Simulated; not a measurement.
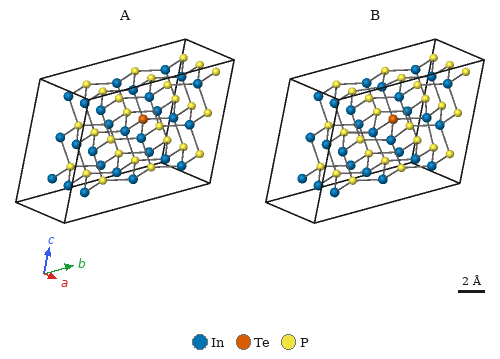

Two geometries of a defect cell of composition In27TeP26 (cell charge +1), drawn at one scale. One is the start of a relaxation, the other its converged end. A ball-and-stick model of the cell of the calculation (origin shifted), seen slightly off an axis.

Level of theory: DFT, PBE, plane-wave PAW, default files, scalar-relativistic, frozen cores. (plane-wave cutoff 420 eV; k-point mesh 3 × 3 × 3; occupations fermi dirac; smearing width 0.01 eV; no spin polarisation; potentials kind: paw, frozen_core: stored; atoms relaxed in a fixed cell; force threshold 0.02 eV/Å; at most 50 steps)

Which one is relaxed?

Structure B is the relaxed one. Over 3 geometry steps the energy falls by 1.626 eV per cell of the calculation. The largest force component goes from 1.9 to 0.0092 eV/Å. The largest moves, 0.28 Å, are those of In atoms. Largest moves by element: In 0.28 Å, P 0.04 Å. Te stays in place. The cell stays as it was. Some distances before and after: In–Te 2.541 → 2.818 Å, In–P 2.541 → 2.507 Å, In–P 2.541 → 2.528 Å. Among the angles between lasting bonds that change: In–P–In 109.5° → 102.4°, Te–In–P 109.5° → 103.5°, P–In–P 109.5° → 114.7°.

Limits of the set-up: the cell is charged, on a uniform background, and energies carry no finite-size correction.

Timing: the run behind this (54 atoms in its input) took 2.5 min (wall time) on 4 threads of Intel Xeon Platinum 8488C (Sapphire Rapids), with a peak memory of 5.6 GiB. Launch command: `dft run input.yaml --threads 4 --pin off --max-ram 8192MiB --backend cpu --events-out ev --progress --plain --runs-dir out`. The host was shared, and the program was a development build.
